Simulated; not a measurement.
A series of calculations on TiAu

**1. Relaxation**

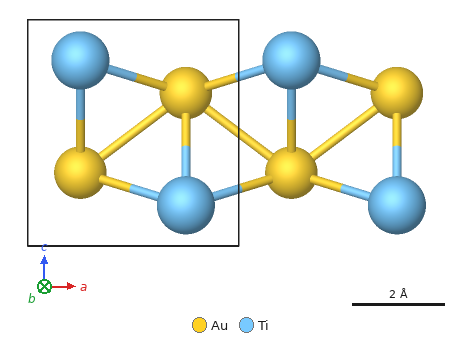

Starting structure of solid TiAu (built on the TiAu-type type) (coarse preliminary run). The picture is a ball-and-stick view of the cell of the calculation, repeated 2 × 1 × 1 with one cell outlined, seen along the b axis.

Theory: DFT PBE, scalar-relativistic, plane waves, PAW.

The input:
```yaml
crystal:
  lattice:
    - [4.61507137, 0.0, 0.0]
    - [0.0, 2.9551944, 0.0]
    - [0.0, 0.0, 4.947513]
  atoms:
    - { symbol: Au, position: [0.25, 0.5, 0.32411048] }
    - { symbol: Au, position: [0.75, 0.5, 0.67588952] }
    - { symbol: Ti, position: [0.25, 0.0, 0.82019051] }
    - { symbol: Ti, position: [0.75, 0.0, 0.17980949] }
basis:
  ecutwfc: 420
  ecutrho_ratio: 4
kpoints:
  mp_grid: { grid: [4, 6, 4] }
hamiltonian:
  xc: pbe
scf:
  occupations: { method: gaussian, width: 0.05 }
output:
  forces: true
  stress: true
  eigenvalues: true
relax:
  f_tol: 0.03
  max_steps: 60
  cell: { stress_tol: 0.3 }
```

Launched with:
```bash
dft run input.yaml --threads 4 --pin off --max-ram 7168MiB --backend cpu --events-out ev --progress --plain --runs-dir out
```

### Predict the outcome.

Over 4 accepted moves (5 points after the start) the energy falls by 33.7 meV per cell of the calculation. The largest force component goes from 0.29 to 0.0032 eV/Å. The pressure goes from 0.53 to 0.04 GPa. The SCF was repeated once at an unchanged geometry on a basis and grid sized afresh for the cell, which shifted the energy by 0.1 meV per cell of the calculation at most. The largest moves relative to the cell, 0.052 Å, are those of Ti3 and Ti4. Ti4 goes along +c. Largest moves by element: Ti 0.052 Å, Au 0.041 Å. Cell: a 4.615 → 4.695 Å (+1.7 %), b 2.955 → 2.916 Å (−1.3 %), c 4.948 → 4.954 Å (+0.1 %). Volume +0.5 %. Near-neighbour distances that change, for instance: Ti3–Ti4 2.914 → 3.011 Å, Au1–Au2 2.890 → 2.974 Å, Au1–Au1 2.955 → 2.916 Å, Ti3–Ti3 2.955 → 2.916 Å. The space group stays Pmma (No. 51). The run took 7.4 s on 4 threads of Arm Neoverse V2 (shared host), peak memory 0.42 GiB.

History of the run:

| step | E − E(0), meV/atom | largest force component, eV/Å | pressure, GPa | volume, Å³/atom | note |
| --- | --- | --- | --- | --- | --- |
| 0 | 0.00 | 0.2870 | 0.53 | 16.869 |  |
| 1 | -3.83 | 0.2083 | -0.20 | 17.034 |  |
| 2 | -8.23 | 0.0415 | -0.07 | 16.973 |  |
| 3 | -8.24 | 0.0165 | -0.13 | 16.972 |  |
| 4 | -8.41 | 0.0033 | 0.04 | 16.953 |  |
| 5 | -8.43 | 0.0032 | 0.04 | 16.953 | same geometry, new basis |

The end point in the same view:

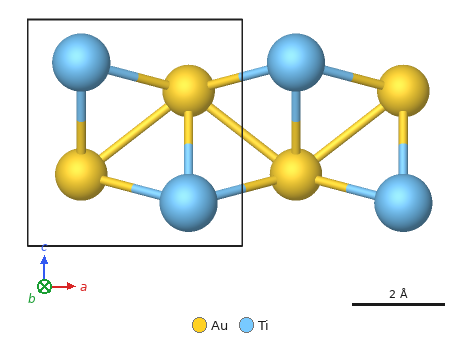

**2. Relaxation**

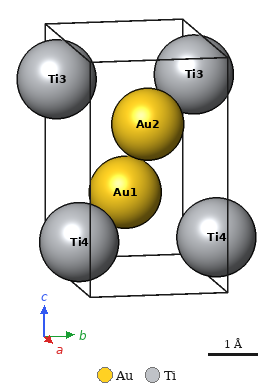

A crystal of TiAu (built on the TiAu-type type), before the relaxation. Style: spheres-only. Shown: the cell of the calculation, slightly off an axis.

Case: volume 16.635 Å^3/atom.

Level of theory: DFT r2SCAN, scalar-relativistic, plane waves, PAW.

Input
```yaml
crystal:
  lattice:
    - [4.6835111725, 0.0, 0.0]
    - [0.0, 2.8876979806, 0.0]
    - [0.0, 0.0, 4.9198990047]
  atoms:
    - { symbol: Au, position: [0.25, 0.5, 0.3144374964] }
    - { symbol: Au, position: [0.75, 0.5, 0.6855625036] }
    - { symbol: Ti, position: [0.25, 0.0, 0.805640075] }
    - { symbol: Ti, position: [0.75, 0.0, 0.194359925] }
basis:
  ecutwfc: 500
  ecutrho_ratio: 4
kpoints:
  mp_grid: { grid: [8, 12, 8] }
hamiltonian:
  xc: r2scan
scf:
  occupations: { method: gaussian, width: 0.05 }
output:
  forces: true
  stress: true
  eigenvalues: true
relax:
  f_tol: 0.01
  max_steps: 40
  cell: { stress_tol: 0.1, fix: [volume] }
```

Command:
```bash
dft run input.yaml --threads 4 --pin off --max-ram 7168MiB --backend cpu --events-out ev --progress --plain --runs-dir out
```

Question: Predict the outcome.

Answer: Over 4 accepted moves (5 points after the start) the energy falls by 0.2 meV per atom. The largest force component goes from 0.052 to 0.0011 eV/Å. The pressure goes from 0.09 to −0.06 GPa. The SCF was repeated once at an unchanged geometry on a basis and grid sized afresh for the cell, which shifted the energy by less than 0.05 meV per atom at most. The largest moves relative to the cell, 0.011 Å, are those of Ti3 and Ti4. Ti4 goes along −c. By element the largest moves are Ti 0.011 Å, Au 0.005 Å. The drawn cell changes at constant volume: a 4.684 → 4.691 Å (+0.2 %), b 2.888 → 2.875 Å (−0.5 %), c 4.920 → 4.935 Å (+0.3 %). Near-neighbour distances that change, for instance: Au1–Au1 2.888 → 2.875 Å, Ti3–Ti3 2.888 → 2.875 Å, Au1–Ti3 2.815 → 2.823 Å, Ti3–Ti4 3.023 → 3.016 Å. The space group stays Pmma (No. 51).

Step by step:

```json
{"step": "0", "E − E(0), meV/atom": "0.00", "largest force component, eV/Å": "0.0524", "pressure, GPa": "0.09", "note": ""}
{"step": "1", "E − E(0), meV/atom": "-0.11", "largest force component, eV/Å": "0.0383", "pressure, GPa": "-0.10", "note": ""}
{"step": "2", "E − E(0), meV/atom": "-0.20", "largest force component, eV/Å": "0.0051", "pressure, GPa": "-0.05", "note": ""}
{"step": "3", "E − E(0), meV/atom": "-0.21", "largest force component, eV/Å": "0.0101", "pressure, GPa": "-0.06", "note": ""}
{"step": "4", "E − E(0), meV/atom": "-0.21", "largest force component, eV/Å": "0.0011", "pressure, GPa": "-0.06", "note": ""}
{"step": "5", "E − E(0), meV/atom": "-0.22", "largest force component, eV/Å": "0.0011", "pressure, GPa": "-0.06", "note": "same geometry, new basis"}
```

**3. A change**

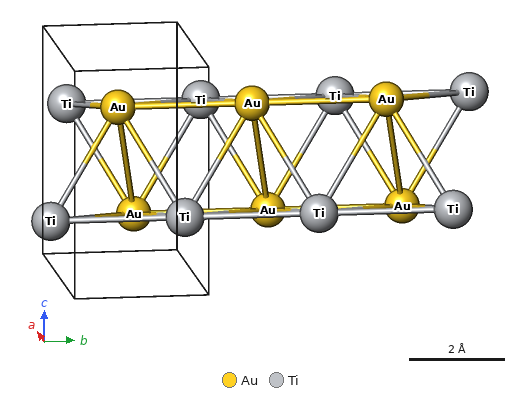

This is a crystal of TiAu (built on the TiAu-type type). A ball-and-stick model of the cell of the calculation, repeated 1 × 3 × 1 with one cell outlined, seen from a free direction.

Method: DFT r2SCAN, scalar-relativistic, plane waves, PAW. Set-up: plane-wave cutoff 500 eV; k-point mesh 8 × 12 × 8; occupations gaussian; smearing width 0.05 eV; no spin polarisation.

Now this is done to it. The volume is changed by −4.0 %. The cell's shape and the atoms are relaxed at that volume.

What does the calculation give for the changed structure?

Answer. It costs 13.3 meV per atom. Pressure: −0.1 GPa before, 6.5 GPa after. The drawn cell changes as follows: a 4.691 → 4.644 Å (−1.0 %), b 2.875 → 2.799 Å (−2.6 %), c 4.935 → 4.914 Å (−0.4 %); the volume changes by −4.0 %. The largest moves relative to the cell, 0.027 Å, are those of Ti atoms. By element the largest moves are Ti 0.027 Å, Au 0.016 Å. Some distances before and after: Au–Au 2.875 → 2.799 Å, Ti–Ti 2.875 → 2.799 Å, Ti–Ti 3.016 → 2.959 Å, Au–Au 2.969 → 2.926 Å. The space group stays Pmma (No. 51).

Drawn alike, the variant:

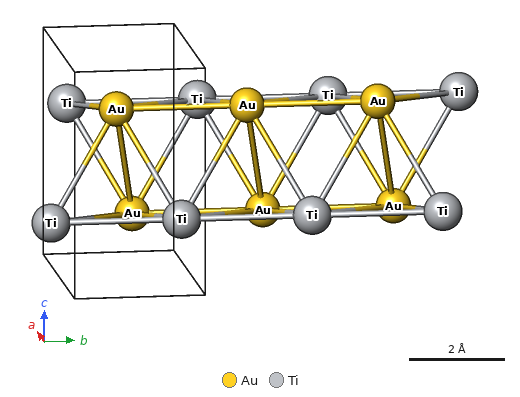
